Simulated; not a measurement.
**A series of single points on PbO**

System: PbO (Pmmn, 4 atoms in the cell).
Method: DFT PBEsol, scalar-relativistic, plane waves, PAW, no spin polarisation.

The 7 runs differ only in the geometry, by a strain of the cell at fixed fractional positions. Against run 4, the strain is εxx = −0.98 η and εyy = η. The structure derives from an entry of the Crystallography Open Database.

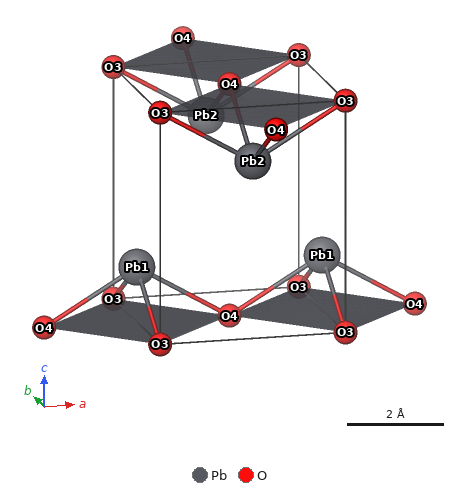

Figure 1. The structure of run 4 (polyhedral view of the cell of the calculation, seen slightly off an axis; polyhedra are completed across the faces of the cell; atoms are numbered from 1 in the order of the input). An atom can appear more than once, as a periodic image.

**Input of run 4**
```yaml
crystal:
  lattice:
    - [4.014144, 0.0, 0.0]
    - [0.0, 3.934656, 0.0]
    - [0.0, 0.0, 5.022]
  atoms:
    - { symbol: Pb, position: [0.0, 0.5, 0.2351] }
    - { symbol: Pb, position: [0.5, 0.0, 0.7649] }
    - { symbol: O, position: [0.0, 0.0, 0.0] }
    - { symbol: O, position: [0.5, 0.5, 0.0] }
basis:
  ecutwfc: 420
kpoints:
  mp_grid: { grid: [8, 8, 6] }
hamiltonian:
  xc: pbesol
scf:
  occupations: { method: gaussian, width: 0.05 }
output:
  forces: true
  stress: true
  eigenvalues: true
```

Command:
```bash
dft run input.yaml --threads 1 --pin off --max-ram 2560MiB --backend cpu --events-out ev --progress --plain --runs-dir out
```

Run 6 differs from it as follows:
```diff
-    - [4.014144, 0.0, 0.0]
-    - [0.0, 3.934656, 0.0]
+    - [3.894912, 0.0, 0.0]
+    - [0.0, 4.053888, 0.0]
```

**Results, with one run withheld**

```csv
run,strain parameter η (%),"free energy per atom, from the lowest run given (meV)",pressure (GPa),gap on the mesh (eV)
1,−2.5253,10.92,1.43,1.15
2,−2.0202,7.93,1.30,1.16
3,−0.5051,1.80,1.01,1.16
4,0.0000,0.66,0.96,1.17
5,0.5051,0.00,0.93,1.17
6,3.0303,?,?,?
7,5.0505,14.38,1.59,1.15
```

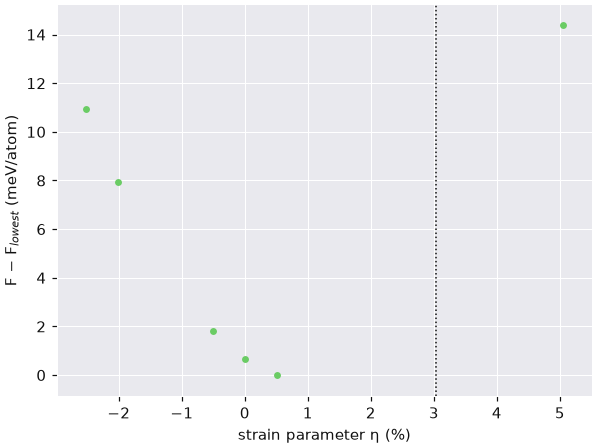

Figure 2. Free energy per atom of the runs given; the dotted line marks run 6.

Fit the runs given and predict run 6.

A cubic polynomial in the coordinate, fitted to the 6 runs given, misses them by at most 0.01 meV per atom. With x = η − 0.0842, it reads F = 0.52307 − 1.6207 x + 0.8993 x² − 0.0022414 x³ (meV per atom). At run 6 it gives 3.50 meV per atom, and the run itself gives 3.38. The fit has its minimum at η = 0.9883 %.

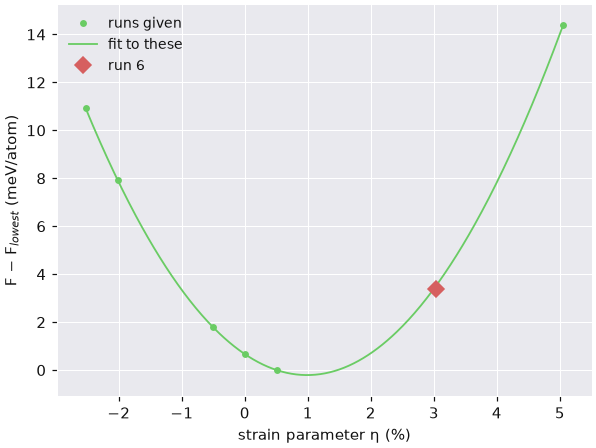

Figure 3. The fit and the withheld run.

**Output, shortened to warnings, some set-up lines, iterations and results (run 6)**
```
Basis set: ecut = 420 eV, 1577 PW (Γ), exchange–correlation on 54×60×72 points (8 copies of the dense FFT grid, shifted against one another)
Symmetry: 8 space group operations
k-points: 100 of 384
Initial density: superposition of atomic densities (neutral atoms: chi_scale 0, normalization atom), corrected by the library's trained network
[...]
SCF iter   1: F=—  HF=-24630.917646 eV  |F-HF|=—  |Δ(HF+E_count)|=         —  Δρ=1.31e-2  dr2=1.33e-1  ethr=1.77e-3  ⟨swp⟩=6.2  Hψ=10940  notcnv=0
SCF iter   2: F=—  HF=-24630.896789 eV  |F-HF|=—  |Δ(HF+E_count)|=   2.09e-2  Δρ=5.64e-3  dr2=2.17e-2  ethr=3.34e-4  ⟨swp⟩=2.5  Hψ=4287  notcnv=0
SCF iter   3: F=—  HF=-24630.892325 eV  |F-HF|=—  |Δ(HF+E_count)|=   4.46e-3  Δρ=9.43e-4  dr2=5.34e-4  ethr=5.43e-5  ⟨swp⟩=2.0  Hψ=3391  notcnv=0
SCF iter   4: F=—  HF=-24630.892315 eV  |F-HF|=—  |Δ(HF+E_count)|=   9.92e-6  Δρ=2.38e-4  dr2=5.10e-5  ethr=1.33e-6  ⟨swp⟩=2.0  Hψ=4172  notcnv=0
SCF iter   5: F=—  HF=-24630.892304 eV  |F-HF|=—  |Δ(HF+E_count)|=   1.12e-5  Δρ=5.32e-5  dr2=3.24e-6  ethr=1.28e-7  ⟨swp⟩=2.0  Hψ=3124  notcnv=0
SCF iter   6: F=—  HF=-24630.892305 eV  |F-HF|=—  |Δ(HF+E_count)|=   1.08e-6  Δρ=2.15e-5  dr2=5.66e-7  ethr=8.11e-9  ⟨swp⟩=2.4  Hψ=3399  notcnv=0
SCF iter   7: F=-24630.892305 eV  HF=-24630.892305 eV  |F-HF|=4.82e-9  |Δ(HF+E_count)|=   1.79e-7  Δρ=3.08e-6  dr2=6.94e-9  ethr=2.50e-10  ⟨swp⟩=7.5  Hψ=11920  notcnv=0
SCF 1 converged in 7 iterations: F = -24630.892305 eV  dr2 = 6.94e-9
SCF converged after 7 iterations
Free energy (F): -24630.892305 eV
Harris-Foulkes:  -24630.892305 eV  (|F-HF|=4.82e-9)
Internal energy: -24630.892305 eV  (E = F + TS)
E sigma→0 (E₀):  -24630.892305 eV
Fermi energy:    9.021496 eV
--- Per-component energies (eV) ---
  E_band       = -107.969745
  E_kinetic    = 927.457181
  E_local      = -3128.570012  (includes V_loc(G=0)·N_el)
  E_nonlocal   = 803.061333
  E_hartree    = 1243.196493
  E_xc         = -582.994140
  E_vxc        = -451.601601  (∫ρ·V_xc dr)
  E_paw        = -20817.820358  (= ΣΔE_a)
  E_vpaw       = -744.716558  (= ΣTr[D̂ρ^β])
  E_aug_tail   = 0.004809  (compensation charges beyond the density's cutoff)
  E_ewald      = -3075.422420
  E_core_change = 0.194809  (= ΣΔE_core)
  E_smearing   = -0.000000  (= −TS)
  E_closure    = 0.000000  (closes the sum)
  Σ components = -24630.892305   (vs F -24630.892305, Δ=0.00e0)
--- Forces (eV/Å), atoms counted from 1 ---
  atom   1  Pb     0.00000000     0.00000000     0.15373391
  atom   2  Pb    -0.00000000    -0.00000000    -0.15373391
  atom   3  O      0.00000000     0.00000000     0.31401576
  atom   4  O     -0.00000000    -0.00000000    -0.31401576
  max |Σ_I F_I| component: 0.00e0 eV/Å
--- Stress (GPa, compression-positive) ---
        2.564091       0.000000      -0.000000
        0.000000      -0.317744      -0.000000
       -0.000000      -0.000000       1.015092
  P = ⅓ Tr σ = 1.0871 GPa (10.871 kbar)
```

Notes: Spin–orbit coupling is left out, which matters for Pb.

Cost: 7 timed runs behind this (PBEsol single point; inputs of 4 atoms) took 12 to 13 s of wall time each (median 12 s), on one thread of Arm Neoverse V1. The hosts were shared, and the program was a development build.
